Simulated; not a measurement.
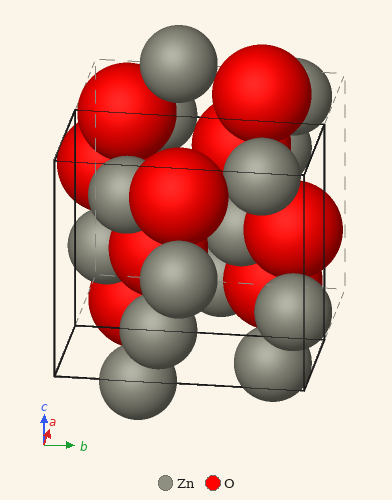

A space-filling rendering, viewed from a general direction. A 2×1×1 array of cells is drawn; the conventional unit cell has the solid edges. Cell: a = 3.006 Å, b = 5.628 Å, c = 5.204 Å, α = 90.00°, β = 90.00°, γ = 90.00°.

Caption:

- It has the composition ZnO.
- Space group: Cmc2_1 (No. 36). Lattice: base-centred orthorhombic.
- In the cell are 4 Zn, 4 O, which makes 4 formula units.
- Zn is coordinated by four O in a distorted tetrahedral arrangement at about 1.9 to 2.0 Å. O is coordinated by four Zn in a distorted tetrahedral arrangement at about 1.9 to 2.0 Å.

The initial geometry was a measured structure from the Crystallography Open Database. The cell was then strained or its atoms displaced on purpose. An electronic-structure calculation with the program was run on it.

At this level of theory the run's own cell isn't at rest (compressed, at 20 GPa and force components up to 0.9 eV/Å), so its distances can differ from those at equilibrium, the more so the softer the solid.

The PBE single point behind this (4 atoms in its input) took 17 s (wall time) on one thread of Arm Neoverse V1, with a peak memory of 0.43 GiB. The host was shared, so the time is rough. The program was a development build.
